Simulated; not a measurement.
System: AlCu₃, space group Fm-3m (No. 225).

The given structure:
```xyz
4
Lattice="0.0000 2.9278 2.9278 2.9278 0.0000 2.9278 2.9278 2.9278 0.0000" Properties=species:S:1:pos:R:3 pbc="T T T"
Al    0.0000    0.0000    0.0000
Cu    2.9278    2.9278    2.9278
Cu    1.4639    1.4639    1.4639
Cu    4.3917    4.3917    4.3917
```

One of the inputs:
```
crystal:
  lattice:
    - [0.0, 2.9278066236, 2.9278066236]
    - [2.9278066236, 0.0, 2.9278066236]
    - [2.9278066236, 2.9278066236, 0.0]
  atoms:
    - { symbol: Al, position: [0.0, 0.0, 0.0] }
    - { symbol: Cu, position: [0.5, 0.5, 0.5] }
    - { symbol: Cu, position: [0.25, 0.25, 0.25] }
    - { symbol: Cu, position: [0.75, 0.75, 0.75] }
basis:
  ecutwfc: 420
kpoints:
  mp_grid: { grid: [12, 12, 12] }
hamiltonian:
  xc: pbe
scf:
  occupations: { method: fermi_dirac, width: 0.15 }
output:
  eigenvalues: true
phonons:
  method: dfpt
  eigenvectors: true
```

Launched with:
```bash
dft run input.yaml --threads 1 --pin off --max-ram 3072MiB --backend cpu --events-out ev --progress --plain --runs-dir out
```

Computed with an electronic-structure code: mode Grüneisen parameters, minus d ln(frequency) over d ln(volume), from cells at 0.98 and 1.02 times the rest volume with shape and atoms relaxed, modes matched by rank; plane waves with PAW datasets, Γ-centred k mesh. Level: PBE, no spin polarisation.

| setting | value |
| --- | --- |
| wave cutoff | 420 eV |
| k mesh | 12×12×12 |
| occupations | Fermi–Dirac |
| smearing width | 0.15 eV |
| phonon method | linear response |
| q mesh | 1×1×1 |

What does the calculation give for the mode Grüneisen parameters against frequency?

They run from 1.92 to 2.56; none is negative, so every mode shown stiffens under compression.

```tsv
at	frequency (cm⁻¹)	γ
(0 0 0)	152.4	2.56
(0 0 0)	152.4	2.56
(0 0 0)	152.4	2.56
(0 0 0)	181.4	2.46
(0 0 0)	181.4	2.46
(0 0 0)	181.4	2.46
(0 0 0)	279.4	1.92
(0 0 0)	279.4	1.92
(0 0 0)	279.4	1.92
```

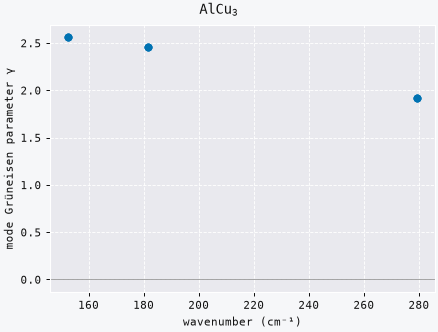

Keep in mind: metal sensitive to the k mesh.

Wall times: PBE single point (2 runs, 4 atoms), 4.8 to 5.5 s each on one thread of Intel Xeon at 2.7 GHz; PBE cell relaxation (4 atoms), 13 s on one thread of Intel Xeon 6975P-C (Granite Rapids); PBE phonon run (3 runs), 99 s to 2.7 min each on one thread of Intel Xeon at 2.7 GHz. The times give a sense of scale, and aren't a controlled comparison. The hosts were shared with other jobs. The program was a development build.
